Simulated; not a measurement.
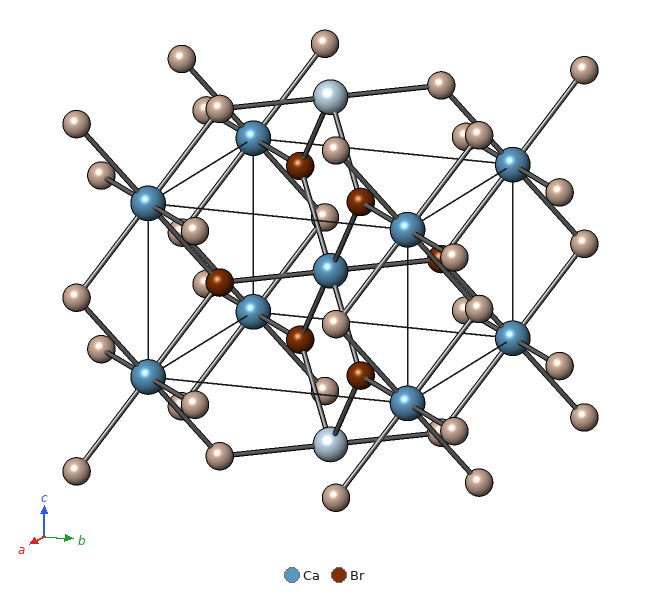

Shown here is a ball-and-stick view of the crystal, taken slightly off an axis. The conventional unit cell is drawn as a box. Atoms outside the box are added where they are bonded to one inside, in fainter colours.

Lattice: a = 6.93 Å, b = 6.93 Å, c = 4.44 Å, α = 90.00°, β = 90.00°, γ = 90.00°.

### Work out the formula from the picture.

CaBr2. The cell holds 2 Ca, 4 Br, counting shared atoms by their share.

### Which of the 230 space groups is it?

P4_2/mnm (No. 136), with Ca on 2a and Br on 4f.

### Which known structure type is this?

Rutile.

### What does the coordination shell of Br look like?

Three Ca at about 2.9 Å.

### What is the coordination of Ca?

Six Br in a distorted octahedral arrangement at about 2.9 Å.

### What kind of network do the bonds form?

The bonds build a three-dimensional framework.

The structure comes from a structure listed in the Materials Project. It was relaxed at fixed volume with the program, DFT PBE, scalar-relativistic, plane waves, PAW.

The PBE fixed-volume relaxation behind this (6 atoms in its input) took 26 s on one thread (processor not recorded). The program was a development build.
